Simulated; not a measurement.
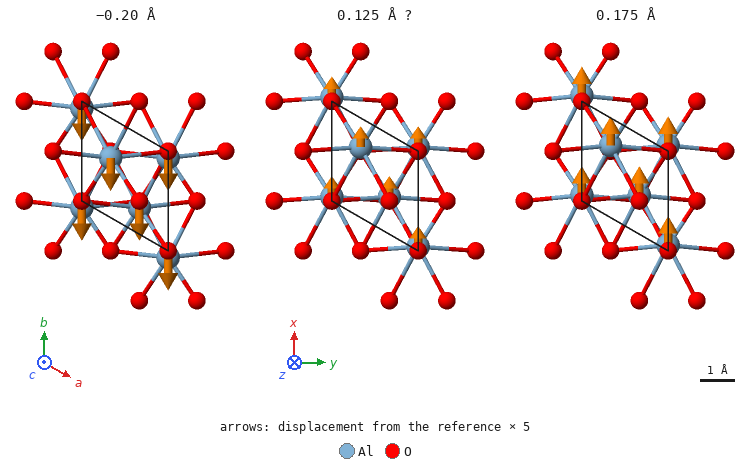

Energy scan for a crystal of Al₂O₃ (R3m), in which the whole Al sublattice is shifted rigidly, along Cartesian [1 0 0], all else fixed. A ball-and-stick model of the conventional cell (3 times the calculation's cell), seen along the c axis. Orange arrows: displacements from the reference. Lengths and directions refer to the drawn axes.

Level of theory: DFT r2SCAN, scalar-relativistic, plane waves, PAW. Settings: plane-wave cutoff 500 eV; k-point mesh 12 × 12 × 12; occupations gaussian; smearing width 0.05 eV; no spin polarisation. Energies (free energies at the smearing named) are counted from the cell as listed in its source, which wasn't relaxed.

```
displacement (Å)  ΔE (meV/cell)
          −0.200            757
          −0.100            182
           0.000              0
           0.050             45
           0.125              ?
           0.150            416
           0.175            573
```

Q: Fill in the missing row.

A: A straight line between the two neighbours gives 323 meV/cell. A cubic through the four nearest rows (0.000, 0.050, 0.150, 0.175) gives, with Lagrange weights, (−0.0714)(0) + (0.2500)(45) + (1.2500)(416) + (−0.4286)(573) = 286 meV/cell. The calculation gives 287 meV/cell, so the cubic is 1 meV/cell too low and the straight line 36 meV/cell too high, as the curve bends upwards here.

The whole profile:

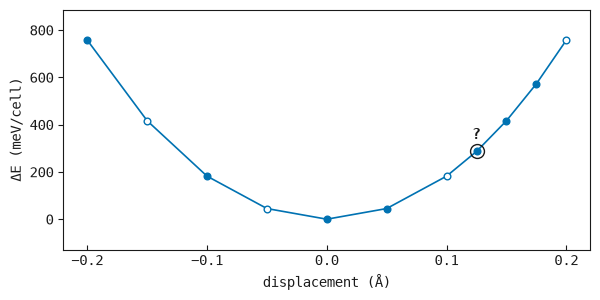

Cost: 7 of the runs behind this (r2SCAN single point; inputs of 5 atoms) needed 32 to 57 s of wall time each (median 56 s), on one thread of Arm Neoverse V2 or Intel Xeon 6975P-C (Granite Rapids). Launch command: `dft run input.yaml --threads 1 --pin off --max-ram 2560MiB --backend cpu --events-out ev --progress --plain --runs-dir out`. The hosts were shared with other jobs. The program was a development build.
